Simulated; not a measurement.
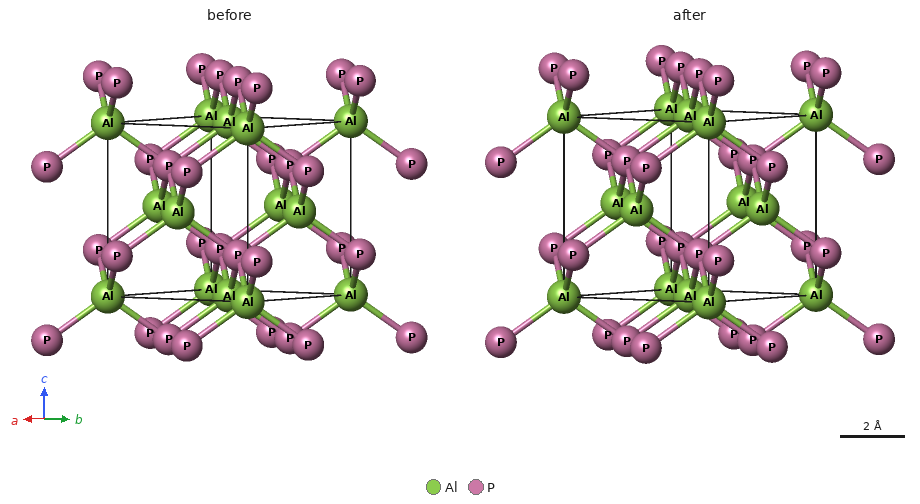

Left: a symmetric starting cell of AlP. Right: the same structure after one change, at the same scale. The picture is a ball-and-stick view of the conventional cell (4 times the calculation's cell), seen from a free direction. Lengths and directions refer to the drawn axes.

Computed with DFT PBE, scalar-relativistic, plane waves, PAW. Settings: plane-wave cutoff 420 eV; k-point mesh 8 × 8 × 8; occupations gaussian; smearing width 0.02 eV; no spin polarisation.

Question: What was changed?

Answer: All lengths are scaled by +3.7 % (volume +11.6 %), the atoms keeping their fractional coordinates. No relaxation follows. The starting cell wasn't computed here and needn't be at equilibrium, so the pressure needn't be due to the change alone.

Question: How do the computed properties respond?

Answer: The pressure is −5.5 GPa (not all of it need come from the change, since the unchanged cell can be under pressure at this level too). All forces vanish by symmetry. Near-neighbour distances before and after: Al–P 2.360 → 2.448 Å. The space group stays F-43m (No. 216).

Time and hardware: the PBE single point behind this (2 atoms in its input) took 4.5 s of wall time on one thread (processor not recorded). The command was `dft run input.yaml --threads 1 --pin off --max-ram 1331MiB --backend cpu --events-out ev --progress --plain --runs-dir out`. The program was a development build.
